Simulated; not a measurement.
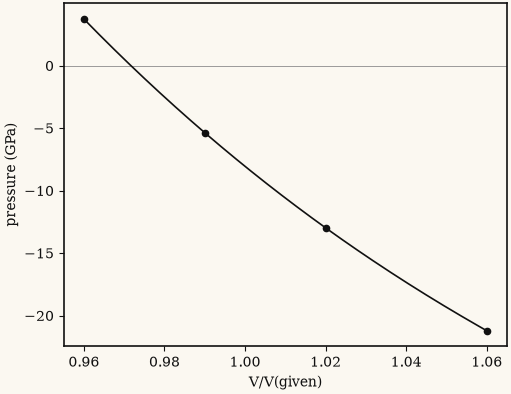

The picture above shows the pressure against V/V(given).

How it was computed, with an electronic-structure code: periodic Kohn-Sham DFT of a crystal at fixed atoms, scaled to the stated factor times the given cell; pressure positive in compression. Level: LDA.

**For which of these solids was it computed?**
A. NaTiS₂, R-3m (No. 166), 17.9 Å³/atom
B. NbRh₃, Pm-3m (No. 221), 14.3 Å³/atom
C. NbH₂, Fm-3m (No. 225), 7.9 Å³/atom

B, NbRh₃: pressure from −21.2 GPa to 3.7 GPa. The others give: NbH₂, pressure from −14.1 GPa to 3.5 GPa; NaTiS₂, pressure from 0.426 GPa to 10.372 GPa.

For NaTiS₂, limits of the calculation: no gap: field gradients move with the k mesh; the volumes run don't bracket the minimum of the energy, so any equilibrium value is extrapolated; the atomic fractions, and in a volume scan the shape, are frozen while scaling, which makes layered, chain and framework solids too stiff.

For NbH₂, limits of the calculation: PAW files made with PBE.

For NbRh₃, limits of the calculation: PAW files made with PBE; field gradient without spin-orbit coupling on heavy atoms; no gap: field gradients move with the k mesh.

Run times: 12 timed runs behind this (inputs of 3 to 4 atoms) needed 3 to 60 s of wall time each (median 5.2 s), on one thread of Arm Neoverse V1 or Arm Neoverse V2. Launch command: `dft run input.yaml --threads 1 --pin off --max-ram 4096MiB --backend cpu --events-out ev --progress --plain --runs-dir out`. The hosts were shared, and the program was a development build.
